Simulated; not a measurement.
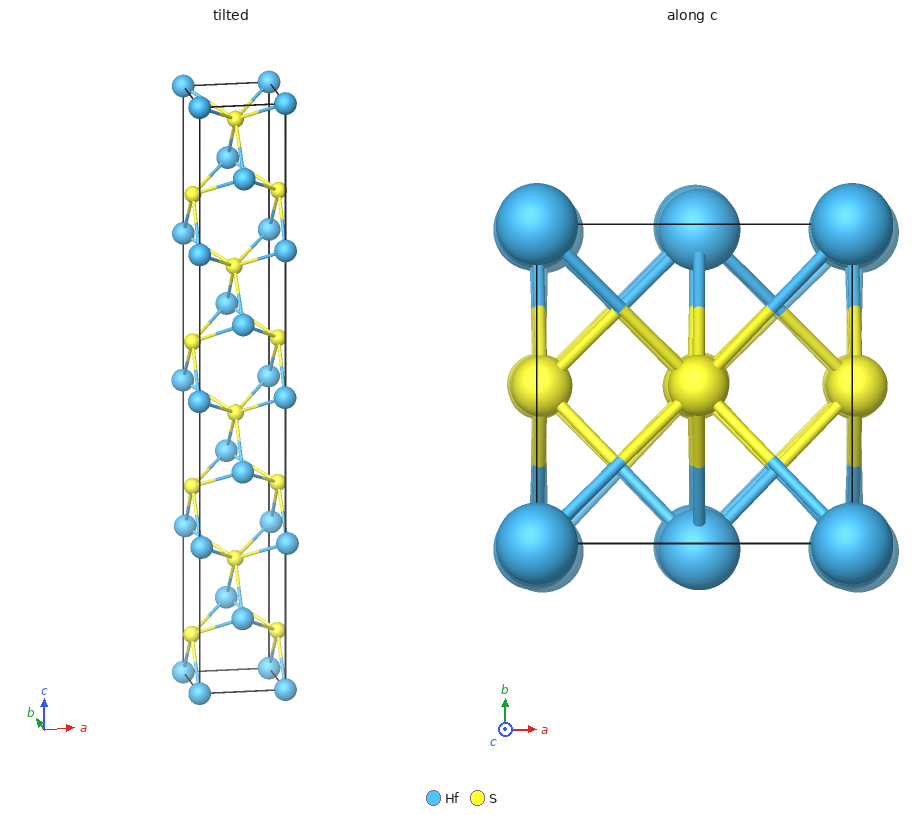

The crystal in a ball-and-stick representation, seen slightly off an axis and along the c axis. One unit cell is framed, with atoms on its boundary repeated.

Size of the cell: a = 3.39 Å, b = 3.43 Å, c = 23.45 Å, α = 90.00°, β = 90.00°, γ = 90.00°.

The composition is HfS.

**What lies around S?**

Each S has six Hf in a distorted trigonal prismatic arrangement at about 2.5 to 2.7 Å.

**Does the bonding give isolated units, chains, sheets or a framework?**

The bonds build a three-dimensional framework.

**Which symmetric structure lies closest to this one?**

It is a distorted form of a primitive hexagonal structure, space group P-6m2 (No. 187) within 0.25 Å: tungsten carbide (WC) type.

Origin of the cell: a structure listed in the Materials Project. Earlier steps of the study may have refined or changed the cell and positions. It was set up as input for a calculation with the program.

Time and hardware: the PBE single point behind this (16 atoms in its input) was stopped at its time limit after 25 min of wall time on one thread of Intel Xeon at 2.7 GHz, with a peak memory of 2.4 GiB. The host was shared, and the program was a development build.
